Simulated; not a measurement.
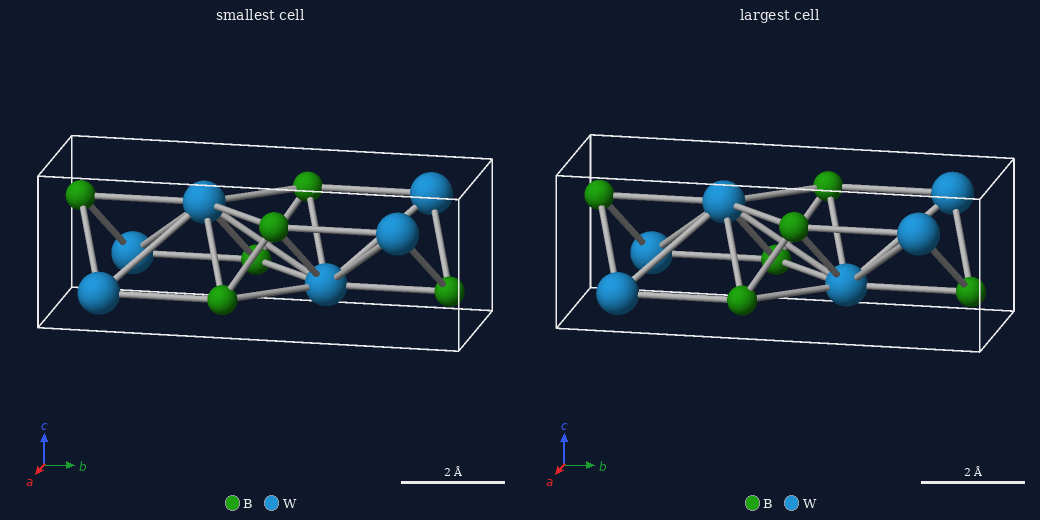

BW, space group Cmcm (No. 63), relaxed (cell and atoms, zero pressure) with four choices of dispersion term on top of PBEsol; the smallest and the largest of the relaxed conventional cells are drawn to one scale (sticks follow a distance rule). The start was a structure listed in the Materials Project. It needn't be the stable form of this composition.

Alike in all runs: unnamed code; functional PBEsol; potentials built-in PAW; cutoff 420 eV; k mesh 9 × 9 × 9 on the run's cell of 4 atoms; occupations fermi-dirac, width 0.05 eV; no spin polarisation; no spin-orbit coupling. All runs are metallic.

| level | volume (Å³/atom) | a (Å) | b (Å) | c (Å) |
| --- | --- | --- | --- | --- |
| none | 10.26 | 3.150 | 8.453 | 3.083 |
| D3(BJ) | ? | ? | ? | ? |
| D4 | 10.13 | 3.136 | 8.414 | 3.072 |
| D3(BJ)-ATM | 10.09 | 3.131 | 8.407 | 3.067 |

Fill in the row of D3(BJ).

Answer. Volume 10.04 Å³/atom; a 3.126 Å; b 8.394 Å; c 3.062 Å. That is the smallest volume of all.

Order the levels by the relaxed volume, smallest first.

Answer. D3(BJ) (10.04 Å³/atom), D3(BJ)-ATM (10.09 Å³/atom), D4 (10.13 Å³/atom), none (10.26 Å³/atom). Rows within a few tenths of a per cent can't be told apart.

Caveat: the plane-wave basis is chosen anew once the cell has moved, so the energies of steps on either side of that aren't comparable; pairwise dispersion terms can overbind metals strongly; spin-orbit coupling is left out, which matters for W, if less for volumes and forces than for levels.

Cost: 4 timed runs behind this (inputs of 4 atoms) took 24 to 31 s of wall time each, on 2 threads of Arm Neoverse V1. Among them: PBEsol+D4 cell relaxation, 24 s; PBEsol cell relaxation, 25 s; PBEsol+D3(BJ) cell relaxation, 29 s. Launch command: `dft run input.yaml --threads 2 --pin off --max-ram 5632MiB --backend cpu --events-out ev --progress --plain --runs-dir out`. Each time covers all that its run computed. The hosts were shared, so the times are rough. The program was a development build.
